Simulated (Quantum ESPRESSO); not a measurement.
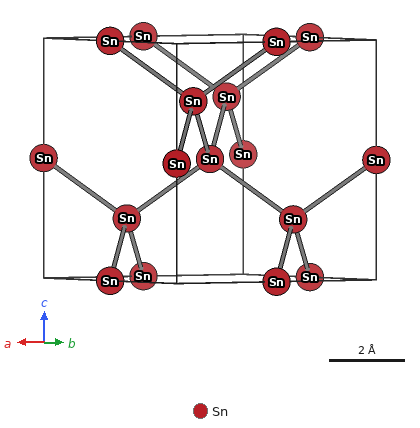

**Figure 1.** The input geometry (ball-and-stick view of the cell 4 times as large as that of the calculation, set on its symmetry axes, seen at an oblique angle). An atom can appear more than once, as a periodic image. Near neighbours in the periodic cell (some may lie outside the picture): Sn has 4 Sn at 2.80 Å.

## Sn: band-structure run

- system: Sn (Fd-3m, 2 atoms in the cell)
- method: Kohn-Sham DFT of a periodic cell, PBE, SG15 PBE 1.2, no spin polarisation (Quantum ESPRESSO 7.5)

The structure derives from an entry of the Crystallography Open Database.

**What the program printed**
```
This program is part of the open-source Quantum ESPRESSO suite
     for quantum simulation of materials; please cite
         "P. Giannozzi et al., J. Phys.:Condens. Matter 21 395502 (2009);
         "P. Giannozzi et al., J. Phys.:Condens. Matter 29 465901 (2017);
         "P. Giannozzi et al., J. Chem. Phys. 152 154105 (2020);
          URL
     in publications or presentations arising from this work. More details at

     Message from routine setup:
     using ibrav=0 with symmetry is DISCOURAGED, use correct ibrav instead

     G-vector sticks info
     --------------------
     sticks:   dense  smooth     PW     G-vecs:    dense   smooth      PW
     Sum        1429    1429    421                35989    35989    5601

     Using Slab Decomposition

     bravais-lattice index     =            0
     lattice parameter (alat)  =       8.6410  a.u.
     unit-cell volume          =     456.2279 (a.u.)^3
     number of atoms/cell      =            2
     number of atomic types    =            1
     number of electrons       =        28.00
     number of Kohn-Sham states=           21
     kinetic-energy cutoff     =      70.0000  Ry
     charge density cutoff     =     280.0000  Ry
     scf convergence threshold =      4.0E-10
     mixing beta               =       0.5000
     number of iterations used =            8  plain     mixing
     Exchange-correlation= PBE
                           (   1   4   3   4   0   0   0)

     celldm(1)=   8.641032  celldm(2)=   0.000000  celldm(3)=   0.000000
     celldm(4)=   0.000000  celldm(5)=   0.000000  celldm(6)=   0.000000

     crystal axes: (cart. coord. in units of alat)
               a(1) = (   0.000000   0.707107   0.707107 )
               a(2) = (   0.707107   0.000000   0.707107 )
               a(3) = (   0.707107   0.707107   0.000000 )

     reciprocal axes: (cart. coord. in units 2 pi/alat)
               b(1) = ( -0.707107  0.707107  0.707107 )
               b(2) = (  0.707107 -0.707107  0.707107 )
               b(3) = (  0.707107  0.707107 -0.707107 )

     PseudoPot. # 1 for Sn read from file:
     Sn_ONCV_PBE-1.2.upf
     Pseudo is Norm-conserving, Zval = 14.0
     Generated using ONCVPSP code by D. R. Hamann
     Using radial grid of  602 points,  6 beta functions with:
                l(1) =   0
                l(2) =   0
                l(3) =   1
                l(4) =   1
                l(5) =   2
                l(6) =   2

     atomic species   valence    mass     pseudopotential
     Sn               14.00   118.71000     Sn( 1.00)

     48 Sym. Ops., with inversion, found (24 have fractional translation)

   Cartesian axes

     site n.     atom                  positions (alat units)
         1        Sn     tau(   1) = (   1.0606602   1.0606602   1.0606602  )
         2        Sn     tau(   2) = (   0.7071068   0.7071068   0.7071068  )

     number of k points=    20  Fermi-Dirac smearing, width (Ry)=  0.0037
                       cart. coord. in units 2pi/alat
        k(    1) = (   0.0000000   0.0000000   0.0000000), wk =   0.0058309
        k(    2) = (   0.1010153   0.1010153  -0.1010153), wk =   0.0466472
        k(    3) = (   0.2020305   0.2020305  -0.2020305), wk =   0.0466472
        k(    4) = (   0.3030458   0.3030458  -0.3030458), wk =   0.0466472
        k(    5) = (   0.2020305  -0.0000000   0.0000000), wk =   0.0349854
        k(    6) = (   0.3030458   0.1010153  -0.1010153), wk =   0.1399417
        k(    7) = (   0.4040610   0.2020305  -0.2020305), wk =   0.1399417
        k(    8) = (  -0.2020305  -0.4040610   0.4040610), wk =   0.1399417
        k(    9) = (  -0.1010153  -0.3030458   0.3030458), wk =   0.1399417
        k(   10) = (  -0.0000000  -0.2020305   0.2020305), wk =   0.0699708
        k(   11) = (   0.4040610  -0.0000000   0.0000000), wk =   0.0349854
        k(   12) = (   0.5050763   0.1010153  -0.1010153), wk =   0.1399417
        k(   13) = (  -0.1010153  -0.5050763   0.5050763), wk =   0.1399417
        k(   14) = (   0.0000000  -0.4040610   0.4040610), wk =   0.0699708
        k(   15) = (   0.6060915  -0.0000000   0.0000000), wk =   0.0349854
        k(   16) = (  -0.0000000  -0.6060915   0.6060915), wk =   0.0699708
        k(   17) = (   0.4040610   0.2020305   0.0000000), wk =   0.1399417
        k(   18) = (  -0.2020305  -0.4040610   0.6060915), wk =   0.2798834
        k(   19) = (  -0.1010153  -0.5050763   0.7071068), wk =   0.1399417
        k(   20) = (  -0.0000000  -0.4040610   0.6060915), wk =   0.1399417

     Dense  grid:    35989 G-vectors     FFT dimensions: (  48,  48,  48)

     Initial potential from superposition of free atoms

     starting charge      27.8267, renormalised to      28.0000
     Starting wfcs are random

     Self-consistent Calculation

     iteration #  1     ecut=    70.00 Ry     beta= 0.50
     Davidson diagonalization with overlap
     ethr =  1.00E-02,  avg # of iterations =  8.8

     Threshold (ethr) on eigenvalues was too large:
     Diagonalizing with lowered threshold

     Davidson diagonalization with overlap
     ethr =  1.88E-04,  avg # of iterations =  5.2

     total energy              =    -241.28988136 Ry
     estimated scf accuracy    <       0.03385916 Ry

     iteration #  2     ecut=    70.00 Ry     beta= 0.50
     Davidson diagonalization with overlap
     ethr =  1.21E-04,  avg # of iterations =  1.9

     total energy              =    -241.29239079 Ry
     estimated scf accuracy    <       0.00481105 Ry

     iteration #  3     ecut=    70.00 Ry     beta= 0.50
     Davidson diagonalization with overlap
     ethr =  1.72E-05,  avg # of iterations =  2.6

     total energy              =    -241.29278028 Ry
     estimated scf accuracy    <       0.00031681 Ry

     iteration #  4     ecut=    70.00 Ry     beta= 0.50
     Davidson diagonalization with overlap
     ethr =  1.13E-06,  avg # of iterations =  4.8

     total energy              =    -241.29281185 Ry
     estimated scf accuracy    <       0.00000685 Ry

     iteration #  5     ecut=    70.00 Ry     beta= 0.50
     Davidson diagonalization with overlap
     ethr =  2.45E-08,  avg # of iterations =  2.0

     total energy              =    -241.29281307 Ry
     estimated scf accuracy    <       0.00000020 Ry

     iteration #  6     ecut=    70.00 Ry     beta= 0.50
     Davidson diagonalization with overlap
     ethr =  7.27E-10,  avg # of iterations =  2.0

     total energy              =    -241.29281314 Ry
     estimated scf accuracy    <          9.8E-09 Ry

     iteration #  7     ecut=    70.00 Ry     beta= 0.50
     Davidson diagonalization with overlap
     ethr =  3.49E-11,  avg # of iterations =  2.3

     total energy              =    -241.29281314 Ry
     estimated scf accuracy    <       0.00000001 Ry

     iteration #  8     ecut=    70.00 Ry     beta= 0.50
     Davidson diagonalization with overlap
     ethr =  3.49E-11,  avg # of iterations =  2.0

     End of self-consistent calculation

          k = 0.0000 0.0000 0.0000 (  4573 PWs)   bands (ev):

   -12.2182 -12.2182 -12.2182 -12.1493 -12.1493 -11.8383 -11.8383 -11.8383
   -11.8227 -11.8227  -1.1124   9.0067   9.6503   9.6503   9.6503  11.7406
    11.7406  11.7406  14.6374  17.5418  17.5418

          k = 0.1010 0.1010-0.1010 (  4516 PWs)   bands (ev):

   -12.2310 -12.2310 -12.2131 -12.1307 -12.1307 -11.8610 -11.8610 -11.8446
   -11.8036 -11.8036  -0.9137   7.1369   9.2947   9.2947  10.1936  12.1975
    12.1975  12.6634  15.5673  16.5939  16.5940

          k = 0.2020 0.2020-0.2020 (  4531 PWs)   bands (ev):

   -12.2469 -12.2469 -12.2014 -12.1033 -12.1033 -11.8833 -11.8833 -11.8593
   -11.7876 -11.7876  -0.3487   5.0296   8.7740   8.7740   9.8656  12.7356
    12.7356  14.6683  15.8268  16.6193  16.6193

          k = 0.3030 0.3030-0.3030 (  4500 PWs)   bands (ev):

   -12.2541 -12.2541 -12.1915 -12.0891 -12.0891 -11.8927 -11.8927 -11.8715
   -11.7810 -11.7810   0.3728   3.4915   8.4727   8.4727   9.6181  12.8156
    12.8156  15.3144  17.1317  17.9267  17.9267

          k = 0.2020-0.0000 0.0000 (  4524 PWs)   bands (ev):

   -12.2294 -12.2294 -12.2251 -12.1327 -12.1106 -11.9004 -11.8385 -11.8222
   -11.8222 -11.7986  -0.8458   7.0476   8.7692   8.7692  11.1157  11.3936
    12.9538  12.9538  15.5108  15.8793  17.7785

          k = 0.3030 0.1010-0.1010 (  4535 PWs)   bands (ev):

   -12.2529 -12.2433 -12.2059 -12.1085 -12.0776 -11.9348 -11.8658 -11.8344
   -11.7993 -11.7804  -0.3941   5.4589   8.0944   8.2624  11.1304  11.8020
    13.6852  13.7444  15.8994  17.0063  17.6094

          k = 0.4041 0.2020-0.2020 (  4521 PWs)   bands (ev):

   -12.2707 -12.2552 -12.1776 -12.0834 -12.0629 -11.9429 -11.8930 -11.8672
   -11.7815 -11.7623   0.3299   3.8328   7.4611   8.0537  10.8631  12.5014
    13.6904  14.4686  16.8147  18.0457  18.5415

          k =-0.2020-0.4041 0.4041 (  4500 PWs)   bands (ev):

   -12.2747 -12.2613 -12.1620 -12.0752 -12.0667 -11.9186 -11.9149 -11.8906
   -11.7711 -11.7595   0.6932   3.2317   7.1404   8.1972  10.7477  12.7407
    13.3800  15.7568  17.0257  17.5644  17.6486

          k =-0.1010-0.3030 0.3030 (  4522 PWs)   bands (ev):

   -12.2637 -12.2598 -12.1744 -12.0968 -12.0703 -11.9188 -11.8942 -11.8751
   -11.7751 -11.7702   0.0688   4.3333   7.2368   8.6466  10.8541  12.9824
    12.9915  14.5577  16.1090  16.8513  18.8067

          k =-0.0000-0.2020 0.2020 (  4531 PWs)   bands (ev):

   -12.2480 -12.2421 -12.2015 -12.1180 -12.0994 -11.8958 -11.8791 -11.8350
   -11.8051 -11.7813  -0.5889   5.9642   7.9345   9.2016  10.8762  12.3442
    12.5195  13.7094  15.8013  16.6353  16.7653

          k = 0.4041-0.0000 0.0000 (  4528 PWs)   bands (ev):

   -12.2520 -12.2520 -12.2124 -12.0866 -12.0324 -11.9921 -11.8830 -11.8117
   -11.7884 -11.7884  -0.0568   4.8879   7.7206   7.7206  10.4093  11.6012
    14.9543  14.9543  15.7911  18.2903  18.4931

          k = 0.5051 0.1010-0.1010 (  4508 PWs)   bands (ev):

   -12.2739 -12.2622 -12.1757 -12.0557 -12.0256 -11.9995 -11.9151 -11.8550
   -11.7724 -11.7589   0.6113   3.7155   6.9637   7.4739  10.6761  11.7695
    14.7606  15.3887  18.0743  18.7348  19.2294

          k =-0.1010-0.5051 0.5051 (  4484 PWs)   bands (ev):

   -12.2912 -12.2685 -12.1376 -12.0281 -12.0202 -12.0010 -11.9478 -11.8952
   -11.7621 -11.7396   1.2341   2.8781   6.2580   7.6022  10.8026  13.4948
    14.4874  14.9591  16.8089  17.8082  19.4193

          k = 0.0000-0.4041 0.4041 (  4514 PWs)   bands (ev):

   -12.2876 -12.2684 -12.1376 -12.0640 -12.0320 -11.9514 -11.9461 -11.8999
   -11.7609 -11.7456   0.7728   3.4517   6.2290   8.0654  11.0609  14.0893
    14.1563  14.3693  16.3186  16.3499  19.6552

          k = 0.6061-0.0000 0.0000 (  4488 PWs)   bands (ev):

   -12.2683 -12.2683 -12.1647 -12.0867 -12.0204 -11.9477 -11.9439 -11.8645
   -11.7632 -11.7632   1.2173   2.9029   7.1473   7.1473  10.2353  10.6846
    16.9209  16.9209  17.9430  19.6968  19.6992

          k =-0.0000-0.6061 0.6061 (  4478 PWs)   bands (ev):

   -12.2828 -12.2708 -12.1281 -12.0946 -11.9897 -11.9804 -11.9347 -11.9024
   -11.7592 -11.7472   1.8940   2.1746   6.5684   7.1949  10.4808  11.4260
    16.4038  16.6247  17.6094  18.6870  19.9609

          k = 0.4041 0.2020 0.0000 (  4513 PWs)   bands (ev):

   -12.2662 -12.2638 -12.1762 -12.0849 -12.0422 -11.9712 -11.8897 -11.8637
   -11.7718 -11.7675   0.1626   4.3885   6.9902   8.0017  11.7333  11.8797
    13.4274  14.7195  16.6232  17.9724  18.6436

          k =-0.2020-0.4041 0.6061 (  4527 PWs)   bands (ev):

   -12.2854 -12.2706 -12.1393 -12.0582 -12.0268 -11.9807 -11.9253 -11.8992
   -11.7606 -11.7468   0.8993   3.2503   6.4781   7.5999  11.7213  12.5706
    13.9501  15.1147  16.6185  18.0556  18.7915

          k =-0.1010-0.5051 0.7071 (  4512 PWs)   bands (ev):

   -12.2812 -12.2786 -12.1302 -12.0575 -12.0232 -11.9673 -11.9511 -11.9003
   -11.7517 -11.7498   1.3417   2.8112   6.6122   6.9457  11.4632  11.7153
    14.5291  16.2240  17.8684  18.6460  19.9691

          k =-0.0000-0.4041 0.6061 (  4497 PWs)   bands (ev):

   -12.2925 -12.2795 -12.1057 -12.0355 -12.0132 -11.9809 -11.9739 -11.9213
   -11.7502 -11.7376   1.6217   2.5242   6.1952   7.0152  11.7998  13.5417
    14.1516  14.1527  17.3681  18.3690  20.1954

     the Fermi energy is     9.5530 ev

!    total energy              =    -241.29281315 Ry
     estimated scf accuracy    <          2.0E-11 Ry
     smearing contrib. (-TS)   =      -0.00012943 Ry
     internal energy E=F+TS    =    -241.29268371 Ry

     The total energy is F=E-TS. E is the sum of the following terms:
     one-electron contribution =    -101.52934754 Ry
     hartree contribution      =      62.53009004 Ry
     xc contribution           =     -29.49644660 Ry
     ewald contribution        =    -172.79697961 Ry

     convergence has been achieved in   8 iterations

     Forces acting on atoms (cartesian axes, Ry/au):

     atom    1 type  1   force =     0.00000000    0.00000000    0.00000000
     atom    2 type  1   force =     0.00000000    0.00000000    0.00000000

     Total force =     0.000000     Total SCF correction =     0.000000

     Computing stress (Cartesian axis) and pressure

          total   stress  (Ry/bohr**3)                   (kbar)     P=       38.35
   0.00026068   0.00000000   0.00000000           38.35        0.00        0.00
   0.00000000   0.00026068   0.00000000            0.00       38.35        0.00
   0.00000000   0.00000000   0.00026068            0.00        0.00       38.35

=------------------------------------------------------------------------------=
   JOB DONE.
=------------------------------------------------------------------------------=
```

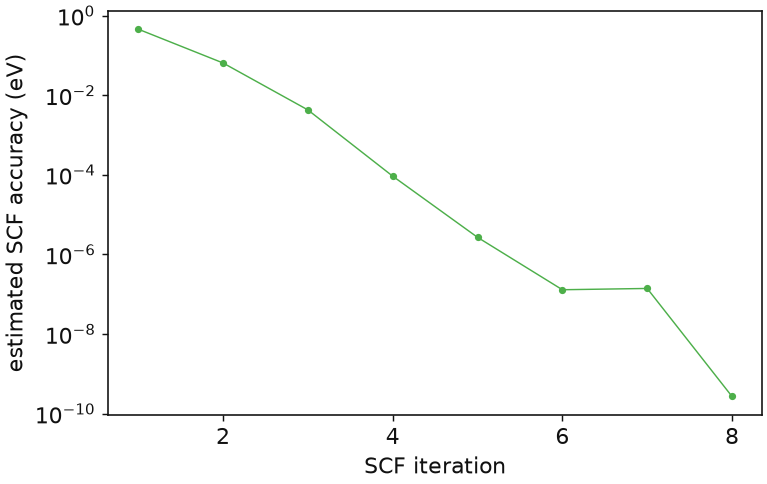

**Figure 2.** Convergence of the self-consistent field: estimated SCF accuracy against the iteration. The field takes 8 iterations in all.

The run was set up as follows.

**Input file**
```
&CONTROL
  calculation = 'scf'
  prefix = 'pwscf'
  outdir = './tmp'
  pseudo_dir = './pseudo'
  tprnfor = .true.
  tstress = .true.
  disk_io = 'low'
/
&SYSTEM
  ibrav = 0
  nat = 2
  ntyp = 1
  ecutwfc = 70
  nbnd = 21
  occupations = 'smearing'
  smearing = 'fd'
  degauss = 0.00367493
/
&ELECTRONS
  conv_thr = 4d-10
  electron_maxstep = 120
  mixing_beta = 0.5
/
ATOMIC_SPECIES
Sn   118.7100 Sn_ONCV_PBE-1.2.upf
CELL_PARAMETERS angstrom
   0.0000000000    3.2333428000    3.2333428000
   3.2333428000    0.0000000000    3.2333428000
   3.2333428000    3.2333428000    0.0000000000
ATOMIC_POSITIONS crystal
Sn     0.7500000000    0.7500000000    0.7500000000
Sn     0.5000000000    0.5000000000    0.5000000000
K_POINTS automatic
7 7 7 0 0 0
```

**File bands.in**
```
&CONTROL
  calculation = 'bands'
  prefix = 'pwscf'
  outdir = './tmp'
  pseudo_dir = './pseudo'
  disk_io = 'low'
  verbosity = 'high'
/
&SYSTEM
  ibrav = 0
  nat = 2
  ntyp = 1
  ecutwfc = 70
  nbnd = 21
  occupations = 'smearing'
  smearing = 'fd'
  degauss = 0.00367493
/
&ELECTRONS
  conv_thr = 1d-08
  electron_maxstep = 120
  mixing_beta = 0.5
  diago_full_acc = .true.
  startingwfc = 'random'
/
ATOMIC_SPECIES
Sn   118.7100 Sn_ONCV_PBE-1.2.upf
CELL_PARAMETERS angstrom
   0.0000000000    3.2333428000    3.2333428000
   3.2333428000    0.0000000000    3.2333428000
   3.2333428000    3.2333428000    0.0000000000
ATOMIC_POSITIONS crystal
Sn     0.7500000000    0.7500000000    0.7500000000
Sn     0.5000000000    0.5000000000    0.5000000000
K_POINTS crystal
60
 0.0000000000  0.0000000000  0.0000000000 1
 0.0625000000  0.0000000000  0.0625000000 1
 0.1250000000  0.0000000000  0.1250000000 1
 0.1875000000  0.0000000000  0.1875000000 1
 0.2500000000  0.0000000000  0.2500000000 1
 0.3125000000  0.0000000000  0.3125000000 1
 0.3750000000  0.0000000000  0.3750000000 1
 0.4375000000  0.0000000000  0.4375000000 1
 0.5000000000  0.0000000000  0.5000000000 1
 0.5000000000  0.0625000000  0.5625000000 1
 0.5000000000  0.1250000000  0.6250000000 1
 0.5000000000  0.1875000000  0.6875000000 1
 0.5000000000  0.2500000000  0.7500000000 1
 0.4375000000  0.3125000000  0.7500000000 1
 0.3750000000  0.3750000000  0.7500000000 1
 0.3375000000  0.3375000000  0.6750000000 1
 0.3000000000  0.3000000000  0.6000000000 1
 0.2625000000  0.2625000000  0.5250000000 1
 0.2250000000  0.2250000000  0.4500000000 1
 0.1875000000  0.1875000000  0.3750000000 1
 0.1500000000  0.1500000000  0.3000000000 1
 0.1125000000  0.1125000000  0.2250000000 1
 0.0750000000  0.0750000000  0.1500000000 1
 0.0375000000  0.0375000000  0.0750000000 1
 0.0000000000  0.0000000000  0.0000000000 1
 0.0625000000  0.0625000000  0.0625000000 1
 0.1250000000  0.1250000000  0.1250000000 1
 0.1875000000  0.1875000000  0.1875000000 1
 0.2500000000  0.2500000000  0.2500000000 1
 0.3125000000  0.3125000000  0.3125000000 1
 0.3750000000  0.3750000000  0.3750000000 1
 0.4375000000  0.4375000000  0.4375000000 1
 0.5000000000  0.5000000000  0.5000000000 1
 0.5250000000  0.4500000000  0.5250000000 1
 0.5500000000  0.4000000000  0.5500000000 1
 0.5750000000  0.3500000000  0.5750000000 1
 0.6000000000  0.3000000000  0.6000000000 1
 0.6250000000  0.2500000000  0.6250000000 1
 0.5833333333  0.2500000000  0.6666666667 1
 0.5416666667  0.2500000000  0.7083333333 1
 0.5000000000  0.2500000000  0.7500000000 1
 0.5000000000  0.2857142857  0.7142857143 1
 0.5000000000  0.3214285714  0.6785714286 1
 0.5000000000  0.3571428571  0.6428571429 1
 0.5000000000  0.3928571429  0.6071428571 1
 0.5000000000  0.4285714286  0.5714285714 1
 0.5000000000  0.4642857143  0.5357142857 1
 0.5000000000  0.5000000000  0.5000000000 1
 0.4821428571  0.4821428571  0.5357142857 1
 0.4642857143  0.4642857143  0.5714285714 1
 0.4464285714  0.4464285714  0.6071428571 1
 0.4285714286  0.4285714286  0.6428571429 1
 0.4107142857  0.4107142857  0.6785714286 1
 0.3928571429  0.3928571429  0.7142857143 1
 0.3750000000  0.3750000000  0.7500000000 1
 0.6250000000  0.2500000000  0.6250000000 1
 0.5937500000  0.1875000000  0.5937500000 1
 0.5625000000  0.1250000000  0.5625000000 1
 0.5312500000  0.0625000000  0.5312500000 1
 0.5000000000  0.0000000000  0.5000000000 1
```

Command:
```bash
OMP_NUM_THREADS=1 pw.x -in pw.in > pw.out
OMP_NUM_THREADS=1 pw.x -in bands.in > bands.out
```

**Results in brief**

- outcome: converged
- space group (tolerance 0.01 Å): Fd-3m (227)
- electrons treated: 28
- free energy: −3282.9560 eV
- Fermi energy: 9.553 eV
- gap on the k-point mesh: none (metallic)
- pressure: 3.83 GPa
- largest force (length of the vector): under 0.001 eV/Å
- hardware: 1 thread of AMD EPYC (Zen 4), 24 GiB of memory available, shared host
- wall time: 68 s
- peak memory: 0.13 GiB
